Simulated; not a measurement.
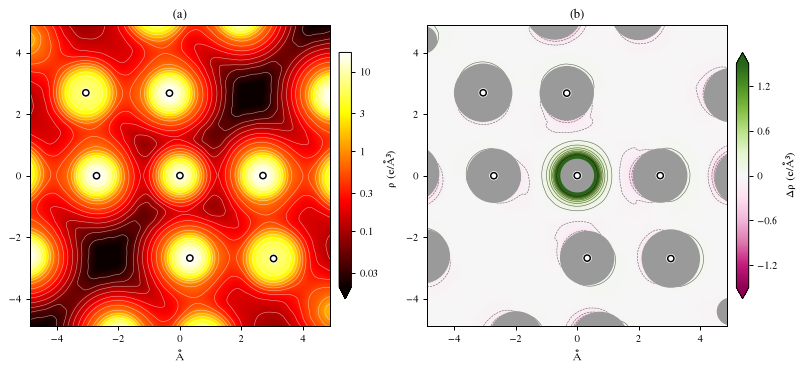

A point defect in Te2Mo, in a 54-site supercell (relaxed): (a) valence pseudo-density and (b) its difference from the perfect crystal, on a plane through the defect site (centre) and two of its neighbours; periodic copies of the defect may show near the edges. Circles mark nuclei; grey discs cover the cores in (b).

Host space group P6_3/mmc; k mesh 3×3×1, Gaussian smearing of 0.05 eV; spin-polarised. The defect started at one place with small seeded moments; other sites and spin states weren't tried.

Computed with DFT PBE, scalar-relativistic, plane waves, PAW.

### Which defect is it: a molybdenum vacancy, interstitial H or interstitial F?

Interstitial F: the cell holds an extra atom off the host sites. Counted by group (filled d shells left out), the cell holds 7 valence electrons more than the perfect one, and no moment. The electron count is odd, yet no moment remains: both spins share partly filled bands (by smearing, or filled at some k-points only), which isn't shown to be the ground state.

Cost: 3 timed runs behind this (inputs of 54 to 55 atoms) took 12 s to 20 min of wall time each, on 8 threads of Intel Xeon 6975P-C (Granite Rapids). The machines were shared with other jobs. The program was a development build.
